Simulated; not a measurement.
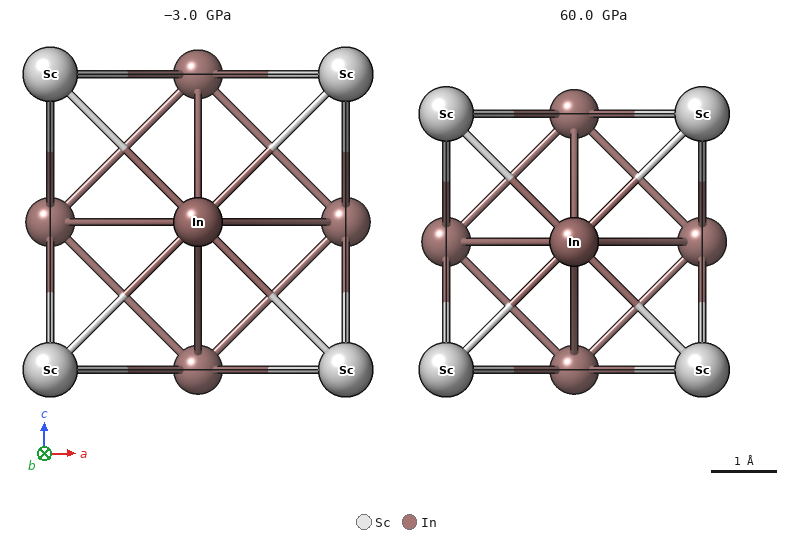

A crystal of ScIn₃ (set up in Pm-3m), relaxed (cell and atoms) at several target pressures. The picture shows the first and the last member. Style: ball-and-stick. Shown: the cell of the calculation, along the b axis.

Computed with an electronic-structure code: DFT r2SCAN, scalar-relativistic, plane waves, PAW. (plane-wave cutoff 500 eV; k-point mesh 10 × 10 × 10; occupations gaussian; smearing width 0.1 eV; no spin polarisation; cell and atoms relaxed; force threshold 0.008 eV/Å)

| pressure (GPa) | volume (Å³/atom) | a (Å) |
| --- | --- | --- |
| −3.0 | 23.869 | 4.571 |
| 0.0 | 22.669 | 4.493 |
| 3.0 | ? | ? |
| 8.0 | 20.521 | 4.346 |
| 15.0 | 19.297 | 4.258 |
| 30.0 | 17.546 | 4.125 |
| 60.0 | 15.499 | 3.958 |

**Estimate the missing row from the others, and compare with the calculation.**

Murnaghan's form V = V₀(1 + B′P/B₀)^(−1/B′), with V₀ = 22.669 Å³ from the row at zero pressure, fits the other rows with B₀ = 65.3 GPa and B′ = 4.14 (largest miss 0.021 Å³). At 3.0 GPa it gives 22.669 × (1 + 4.14 × 3.0/65.3)^(−1/4.14) = 21.735 Å³ per atom. The calculation gives 21.737 Å³/atom (a = 4.430 Å). The estimate is 0.002 Å³/atom too low. From the first member to the last: In–Sc 3.232 → 2.799 Å, In–In 3.232 → 2.799 Å.

The whole series:

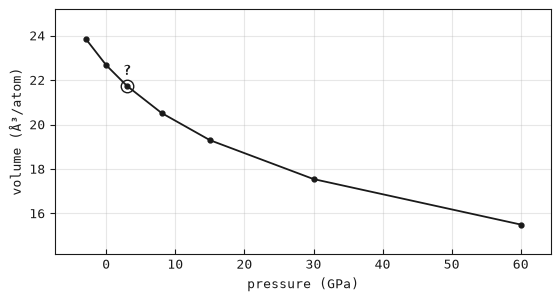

Each member starts from this one structure; whether another phase lies lower wasn't checked.

Timing: 7 of the runs behind this (inputs of 4 atoms) needed 73 s to 1.7 min of wall time each (median 80 s), on one thread of Arm Neoverse V1 or Arm Neoverse V2. Among them: r2SCAN cell relaxation, 80 s. Launch command: `dft run input.yaml --threads 1 --pin off --max-ram 2560MiB --backend cpu --events-out ev --progress --plain --runs-dir out`. The hosts were shared with other jobs. The program was a development build.
